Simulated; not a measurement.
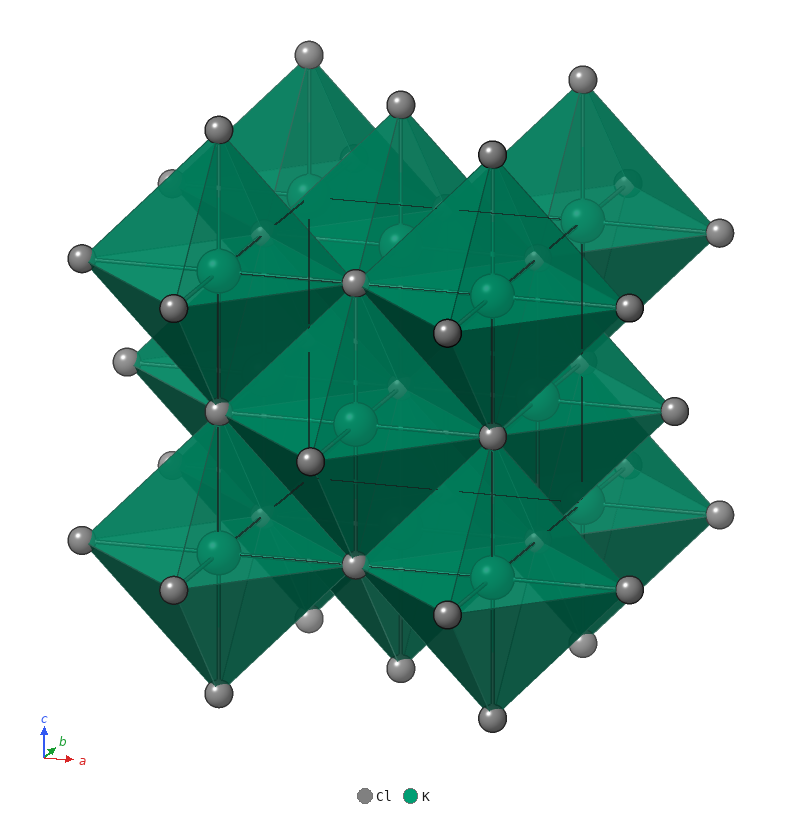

We look at a polyhedral model of the crystal slightly off an axis. The edges of the drawn cell (a repeat of the simulation cell) are marked. Some atoms of the next cells are drawn as well.

KCl, a = 6.188 Å, b = 6.188 Å, c = 6.290 Å, α = 90.00°, β = 90.00°, γ = 90.00°. Strictly the space group is I4/mmm (No. 139, within 0.01 Å). It is a distorted form of a face-centred cubic structure, space group Fm-3m (No. 225) within 0.25 Å: rock salt (NaCl type). The starting point was a structure as deposited in the Crystallography Open Database. The cell was then strained or its atoms displaced on purpose. It went into a calculation with the program.

This one geometry was computed with an electronic-structure code (DFT, plane waves, PAW) at three levels of theory: HSE06, r2SCAN and PBE. It was relaxed with r2SCAN and then strained.

How does the band gap change with the level of theory?

PBE: a gap of 5.30 eV, direct; r2SCAN: a gap of 5.94 eV, direct; HSE06: a gap of 6.62 eV, direct.

Collect the results in a table.

| level | cutoff (eV) | k-mesh of the run's cell | gap (eV) | pressure (GPa) |
| --- | --- | --- | --- | --- |
| HSE06 | 420 | 6×6×6 | 6.62 | 1.2 |
| r2SCAN | 500 | 8×8×8 | 5.94 | 0.7 |
| PBE | 420 | 8×8×8 | 5.30 | 1.5 |

Gaps are taken on the k-mesh or band path of each run.

Wall time of the runs with 2 atoms in the input: PBE single point, 0.82 s; r2SCAN single point, 2 s; HSE06 single point, 26 s. They ran on 4 threads of Intel Xeon at 2.6 GHz (Ice Lake). Launch command: `dft run input.yaml --threads 4 --pin off --max-ram 5529MiB --backend cpu --events-out ev --progress --plain --runs-dir out`. This isn't a like-for-like benchmark. The hosts were shared, so the times are rough. The program was a development build.
